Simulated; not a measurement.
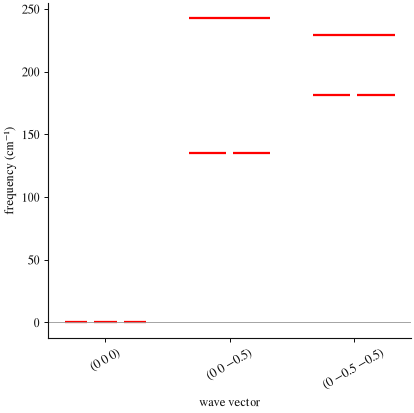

The plot gives the computed phonon frequencies at several wave vectors (in fractions of the reciprocal vectors of the given cell) for Rh, space group Fm-3m (No. 225). Imaginary frequencies are drawn as negative.

Structure:
```
CELL_PARAMETERS angstrom
0.00000 1.90468 1.90468
1.90468 0.00000 1.90468
1.90468 1.90468 0.00000
ATOMIC_POSITIONS crystal
Rh 0.00000 0.00000 0.00000
```

Computed with an electronic-structure code: harmonic phonon frequencies at the irreducible points of a q mesh with atoms at rest in the given cell, q in fractions of the reciprocal cell vectors, no long-range term at q = 0, imaginary frequencies are negative, the first points where there are many; plane waves with PAW datasets. Level: PBE, no spin polarisation.

- wave cutoff: 420 eV
- k mesh: 20×20×20
- occupations: Fermi–Dirac
- smearing width: 0.15 eV
- volume relative to the relaxed cell: 0.98
- phonon method: linear response
- q mesh: 2×2×2

**Are there unstable modes?**

No frequency is imaginary, so the structure is stable to these displacements at the wave vectors computed.

**What is the highest frequency?**

The highest mode among the wave vectors computed lies at 242.8 cm⁻¹, at (0 0 −0.5).

Limits of the calculation: metal sensitive to the k mesh.

The computed values:

```csv
at,frequency (cm⁻¹)
(0 0 0),0.0
(0 0 0),0.0
(0 0 0),0.0
(0 0 -0.5),135.1
(0 0 -0.5),135.1
(0 0 -0.5),242.8
(0 -0.5 -0.5),181.7
(0 -0.5 -0.5),181.7
(0 -0.5 -0.5),229.5
```

The PBE phonon run behind this took 43 s of wall time on one thread of Intel Xeon 6975P-C (Granite Rapids), with a peak memory of 1.2 GiB. Command: `dft run input.yaml --threads 1 --pin off --max-ram 3072MiB --backend cpu --events-out ev --progress --plain --runs-dir out`. The host was shared, and the program was a development build.
